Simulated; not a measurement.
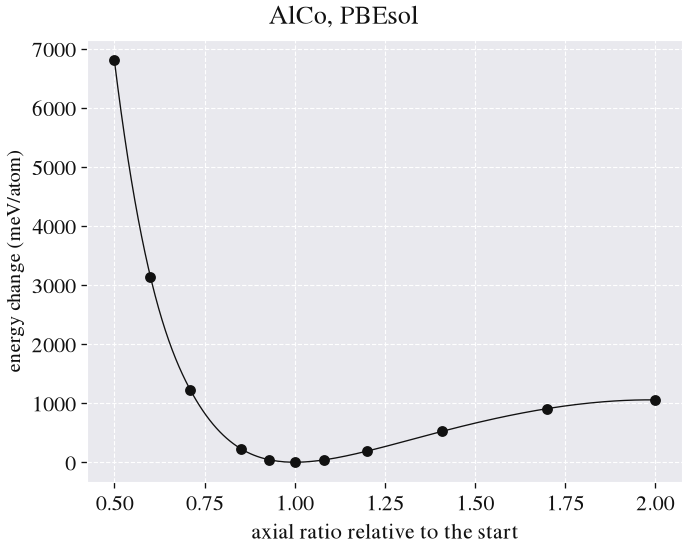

The figure shows the energy change against relative axial ratio for AlCo, space group Pm-3m (No. 221).

Starting cell:
```yaml
crystal:
  lattice:
    - [2.81940, 0.00000, 0.00000]
    - [0.00000, 2.81940, 0.00000]
    - [0.00000, 0.00000, 2.81940]
  atoms:
    - { symbol: Al, position: [0.00000, 0.00000, 0.00000] }
    - { symbol: Co, position: [0.50000, 0.50000, 0.50000] }
```

How it was computed, with an electronic-structure code: deformation of a crystal at fixed volume, lengths along the axis scaled against those across it, fractional coordinates fixed, by plane-wave density functional theory with PAW datasets, free energies less that of the undisturbed cell, pressure positive in compression; scalar-relativistic. Level: PBEsol, no spin polarisation.

wave cutoff 420 eV; k mesh 18×18×18; occupations Gaussian; smearing width 0.15 eV; k shift (0, 0, 0) (mesh steps); start as given; path trigonal; axis direction (0.5774, 0.5774, 0.5774) (Cartesian unit vector).

From this curve and the settings, what does the calculation give for the pressure at the same points?

The pressure goes from 151 GPa at relative axial ratio 0.50 to 31 GPa at 2.00, not monotonically, with a low of 1 GPa at 1.00.

| axial ratio relative to the start | pressure (GPa) |
| --- | --- |
| 0.50 | 151 |
| 0.60 | 74 |
| 0.71 | 32 |
| 0.85 | 7 |
| 0.93 | 2 |
| 1.00 | 1 |
| 1.08 | 2 |
| 1.20 | 6 |
| 1.41 | 17 |
| 1.70 | 28 |
| 2.00 | 31 |

Note: atoms far too close at some points of the scan; no spin polarisation, a magnetic state may lie lower; reference crystal is not relaxed.

Run times: 11 of the runs behind this (PBEsol single point; inputs of 2 atoms) took 3.1 to 12 s of wall time each (median 8.7 s), on one thread of Intel Xeon Platinum 8375C (Ice Lake). Launch command: `dft run input.yaml --threads 1 --pin off --max-ram 2560MiB --backend cpu --events-out ev --progress --plain --runs-dir out`. The hosts were shared with other jobs. The program was a development build.
